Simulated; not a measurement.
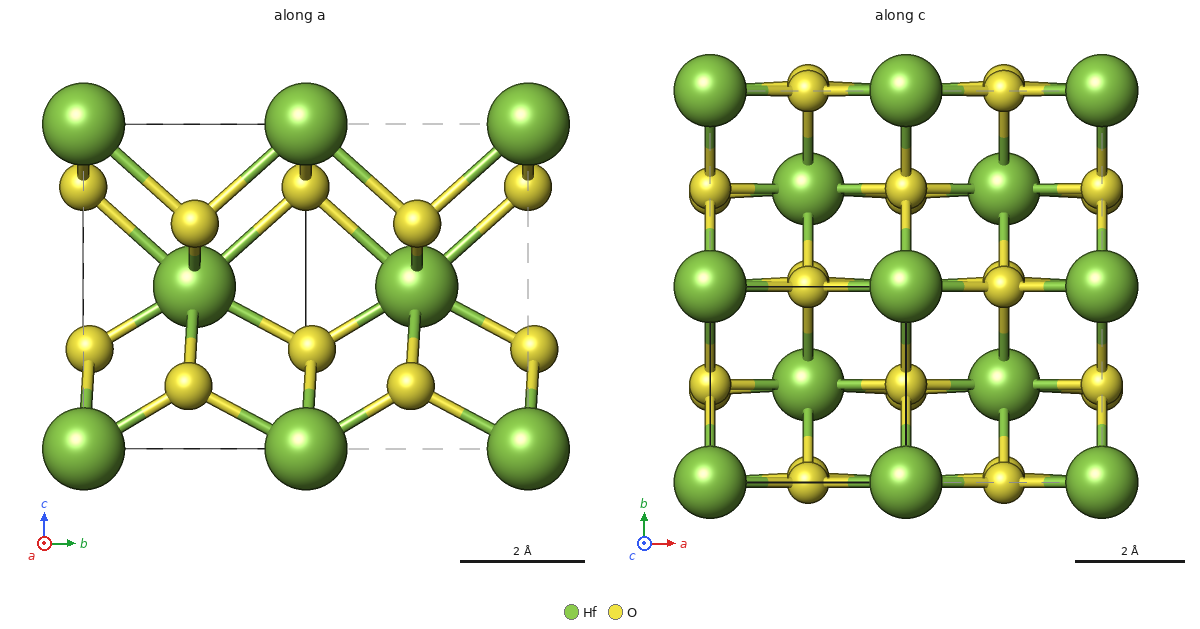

The image is a ball-and-stick drawing of a crystal, viewed along the a axis and along the c axis. A 2×2×1 array of cells is drawn; the simulation cell has the solid edges.

This input was run:
```yaml
crystal:
  lattice:
    - [3.6043048131, 0.0, 0.0]
    - [0.0, 3.6043048131, 0.0]
    - [0.0, 0.0, 5.2639671549]
  atoms:
    - { symbol: Hf, position: [0.5, 0.4991052832, 0.5] }
    - { symbol: Hf, position: [0.0, 0.0008947168, 0.0] }
    - { symbol: O, position: [0.0, 0.5009686176, 0.6932521152] }
    - { symbol: O, position: [0.5, -0.0009686176, 0.8067478848] }
    - { symbol: O, position: [0.5, 0.0277446013, 0.3067478848] }
    - { symbol: O, position: [0.0, 0.4722553987, 0.1932521152] }
basis:
  ecutwfc: 420
kpoints:
  mp_grid: { grid: [6, 6, 4] }
hamiltonian:
  xc: pbe
scf:
  occupations: { method: gaussian, width: 0.05 }
output:
  forces: true
  stress: true
  eigenvalues: true
```
Run as:
```sh
dft run input.yaml --threads 2 --pin off --max-ram 5120MiB --backend cpu --events-out ev --progress --plain --runs-dir out
```

Method: DFT PBE, scalar-relativistic, plane waves, PAW; wavefunction cutoff 420 eV, k-grid 6×6×4, Gaussian smearing of 0.05 eV, no spin polarisation.

Question: Is the electronic structure metallic or gapped?

Answer: An insulator at this level, with a gap of 4.66 eV on the k-mesh (the true edges may lie between mesh points, so the gap can be somewhat smaller).

Question: Would the cell expand or shrink if it could?

Answer: The computed pressure is 1.6 GPa (compressed: it would expand). The stress isn't hydrostatic: its largest component is 4.5 GPa in size.

The initial geometry was a structure listed in the Materials Project. The cell was then strained or its atoms displaced on purpose. It went into a calculation with the program.

At this level of theory the run's own cell isn't at rest (forces up to 2.5 eV/Å), so its distances can differ from those at equilibrium, the more so the softer the solid.

Timing: the PBE single point behind this (6 atoms in its input) took 4.6 s of wall time on 2 threads of Intel Xeon Platinum 8488C (Sapphire Rapids), with a peak memory of 0.49 GiB. The host was shared with other jobs. The program was a development build.
